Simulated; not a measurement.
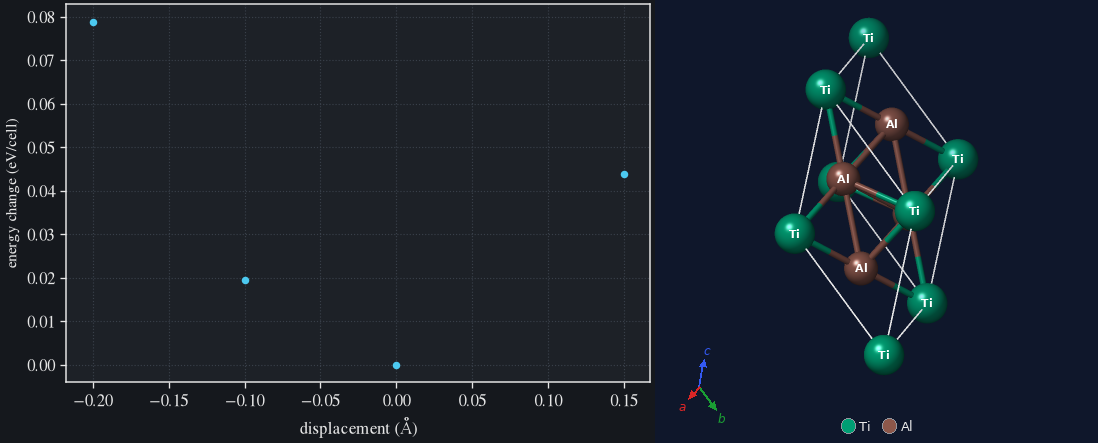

The picture above shows the energy change against displacement for TiAl₃, space group I4/mmm (No. 139). The cell is drawn beside the plot.

Starting cell:
```
CELL_PARAMETERS angstrom
-1.92267 1.92267 4.31140
1.92267 -1.92267 4.31140
1.92267 1.92267 -4.31140
ATOMIC_POSITIONS crystal
Ti 0.00000 0.00000 0.00000
Al 0.50000 0.50000 0.00000
Al 0.75000 0.25000 0.50000
Al 0.25000 0.75000 0.50000
```

How it was computed, with an electronic-structure code: one atom of a crystal moved along a line, all else fixed, by plane-wave density functional theory with PAW datasets, free energies less that of the undisturbed cell; scalar-relativistic. Level: PBE, no spin polarisation.

- wave cutoff: 420 eV
- k mesh: 18×18×18
- occupations: Gaussian
- smearing width: 0.15 eV
- k shift: (0, 0, 0) (mesh steps)
- start: relaxed
- moved atom: 2
- direction: (0, 0, 1) (Cartesian unit vector)

> Is the starting structure at a minimum along this coordinate?

Yes: the energy rises on both sides of the starting structure, which is therefore a minimum along this path.

Cost: 4 of the runs behind this (PBE single point; inputs of 4 atoms) took 57 to 95 s of wall time each, on one thread of Intel Xeon at 2.5 GHz (Skylake/Cascade Lake). Launch command: `dft run input.yaml --threads 1 --pin off --max-ram 2560MiB --backend cpu --events-out ev --progress --plain --runs-dir out`. The hosts were shared, and the program was a development build.
